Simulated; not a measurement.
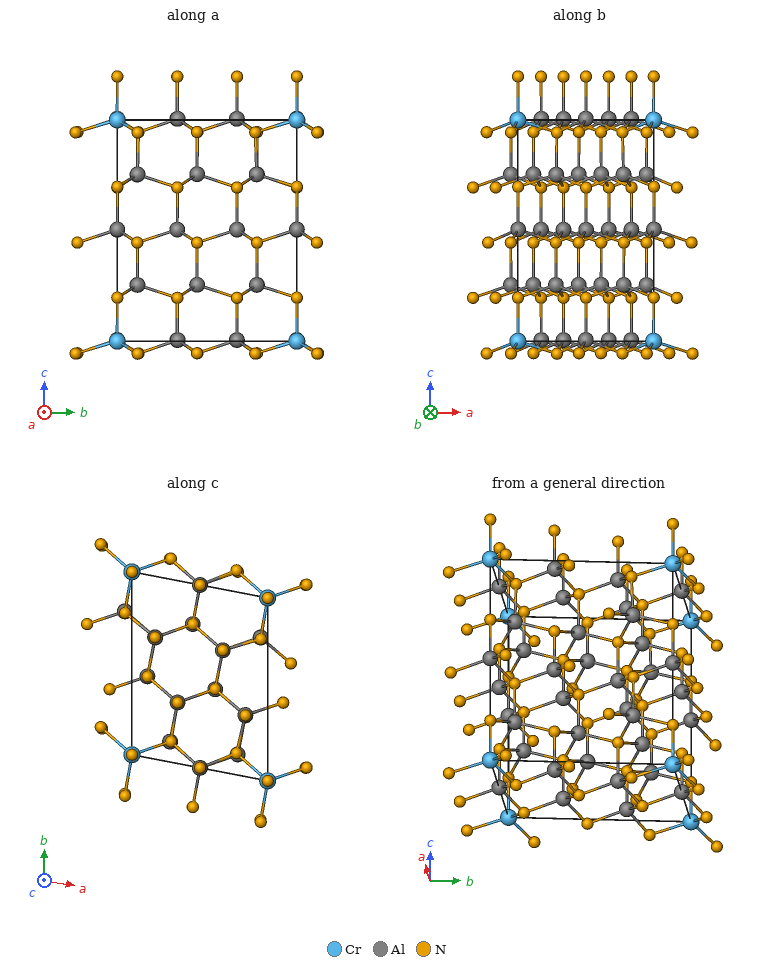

Shown here is a ball-and-stick view of the crystal, taken along the a axis, along the b axis, along the c axis and from a general direction. The cell (the run's own, in a reduced setting) is outlined; an atom on or near a face, edge or corner is repeated at each equivalent position. Some atoms of the next cells are drawn as well.

The cell measures a = 6.23 Å, b = 8.24 Å, c = 9.96 Å, α = 90.00°, β = 90.00°, γ = 100.89°.

Connected in the drawing: Al–N up to 2.38 Å, Cr–N up to 2.73 Å (cut-off distances).

The composition is Al$_{23}$CrN$_{24}$.

**What is the coordination of Al?**

Four N in a tetrahedral arrangement at about 1.9 Å.

**Describe the coordination of Cr.**

Four N in a tetrahedral arrangement at about 1.9 Å.

**How do the bonded atoms link up through the crystal?**

The bonds build a three-dimensional framework.

The starting point was a structure as deposited in the Crystallography Open Database, repeated into a supercell with a point defect put in. The atoms were relaxed in a fixed cell with DFT, PBE, plane-wave PAW, scalar-relativistic.

At this level of theory the cell isn't at rest (compressed, at 5 GPa), so its distances can differ from those at equilibrium, the more so the softer the solid.

Time and hardware: a run of the calculation behind this (48 atoms in its input) took 11 min of wall time on 4 threads of Arm Neoverse V2, with a peak memory of 3.1 GiB. The command was `dft run input.yaml --threads 4 --pin off --max-ram 10240MiB --backend cpu --events-out ev --progress --plain --runs-dir out`. The host was shared, so the time is rough. The program was a development build.
